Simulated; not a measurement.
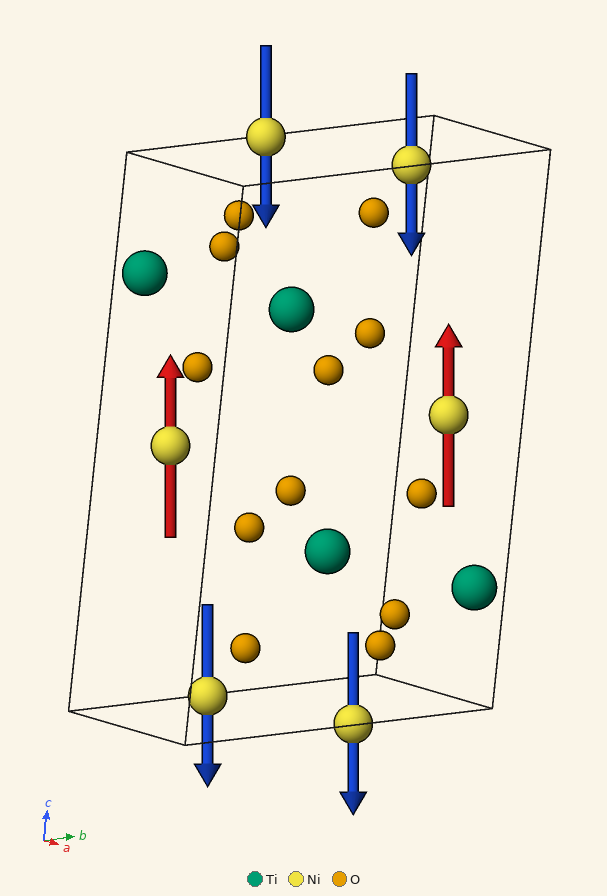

The figure gives a spheres-only picture of the atoms, viewed slightly off an axis. One cell (the run's own, in a reduced setting) is framed, with atoms on its boundary repeated. Arrows are the site magnetic moments above 0.25 μB (those induced on non-metal atoms are left out); longer means larger, and red and blue are up and down (without spin-orbit coupling the axis itself is arbitrary).

This is the lowest state found for TiNiO3. Results below were computed with an electronic-structure code, DFT, PAW plane waves, PBE+U; the settings were plane waves up to 420 eV, k-points about 0.37 Å⁻¹ apart, cold smearing of 0.15 eV, U = 2.92 eV and J = 0.45 eV on Ti d, collinear spins.

Read the magnetic state from the picture.

Antiferromagnetic (within this cell). Site moments: 2 Ni +1.5 μB and 2 Ni −1.5 μB. The net spin moment of the whole cell is 0.0 μB.

Provenance: a structure as deposited in the Crystallography Open Database, scaled to 97.3 % of the listed volume; not relaxed. A calculation with the program used it as input.

At this level of theory the cell isn't at rest (compressed, at 13 GPa and force components up to 0.9 eV/Å), so its distances can differ from those at equilibrium, the more so the softer the solid, and its magnetic state may change on relaxation.

Cost: the run behind this (20 atoms in its input) took 2.3 min on 4 threads (processor not recorded). The program was a development build.
